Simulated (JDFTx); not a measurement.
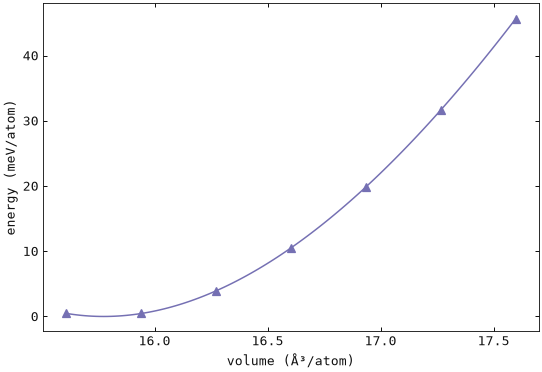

Plotted: energy against volume.

How it was computed, with JDFTx 1.7.0 (patched build): plane-wave DFT, no spin polarisation; energies at scaled volumes of the given cell, shape and fractions fixed, counted from the fit's minimum, third-order Birch-Murnaghan fit. Level: LDA.

Q: For which of these solids was it computed?
A. Bi, Im-3m (No. 229)
B. GaAs, F-43m (No. 216)
C. Al, Fm-3m (No. 225)

A: C, Al: energy from 0.44 meV/atom to 45.67 meV/atom, V0 15.78 Å³/atom, B0 85.2 GPa. The others give: Bi, energy from 0.12 meV/atom to 71.75 meV/atom, V0 29.39 Å³/atom, B0 65.5 GPa; GaAs, energy from 0.31 meV/atom to 34.90 meV/atom, V0 21.96 Å³/atom, B0 74.4 GPa.

For Bi, limits of the calculation: spin-orbit coupling left out, heavy elements.
